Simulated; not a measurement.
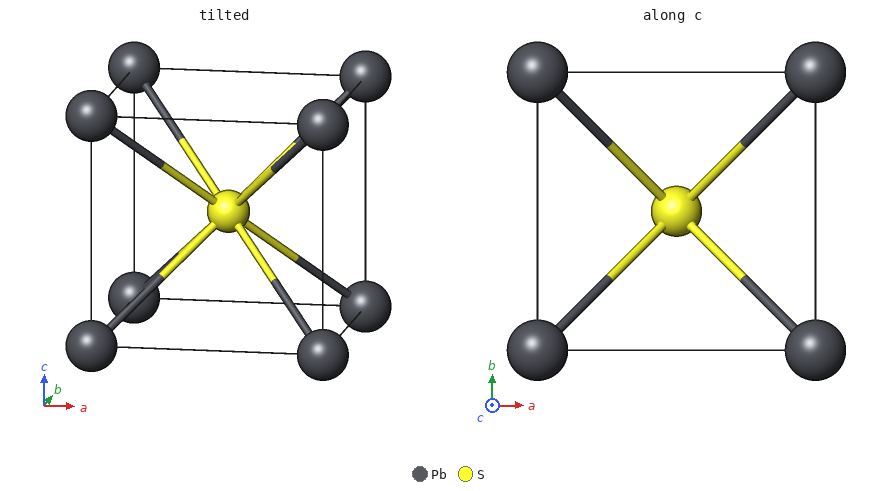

A ball-and-stick rendering, viewed slightly off an axis and along the c axis. The edges of the simulation cell are marked.

Input used:
```yaml
crystal:
  lattice:
    - [3.5563255242, 0.0, 0.0]
    - [0.0, 3.5563255242, 0.0]
    - [0.0, 0.0, 3.5563255242]
  atoms:
    - { symbol: Pb, position: [0.0, 0.0, 0.0] }
    - { symbol: S, position: [0.5, 0.5, 0.5] }
basis:
  ecutwfc: 420
kpoints:
  mp_grid: { grid: [12, 12, 12] }
hamiltonian:
  xc: pbesol
scf:
  occupations: { method: gaussian, width: 0.1 }
output:
  forces: true
  stress: true
  eigenvalues: true
```
Run as:
```sh
dft run input.yaml --threads 1 --pin off --max-ram 1331MiB --backend cpu --events-out ev --progress --plain --runs-dir out
```

Level of theory and settings: DFT PBEsol, scalar-relativistic, plane waves, PAW, plane waves up to 420 eV, the zone sampled with 12×12×12 points, Gaussian smearing of 0.1 eV, no spin polarisation.

**Is it conducting or gapped at this level?**

No gap: in this calculation bands cross the Fermi level.

**Give the pressure and its sign.**

The computed pressure is 1.4 GPa (compressed: it would expand).

The cell started as a structure listed in the Materials Project. The cell was then strained or its atoms displaced on purpose. It was run through an electronic-structure code as a DFT input.

The PBEsol single point behind this (2 atoms in its input) took 7 s on one thread (processor not recorded). The program was a development build.
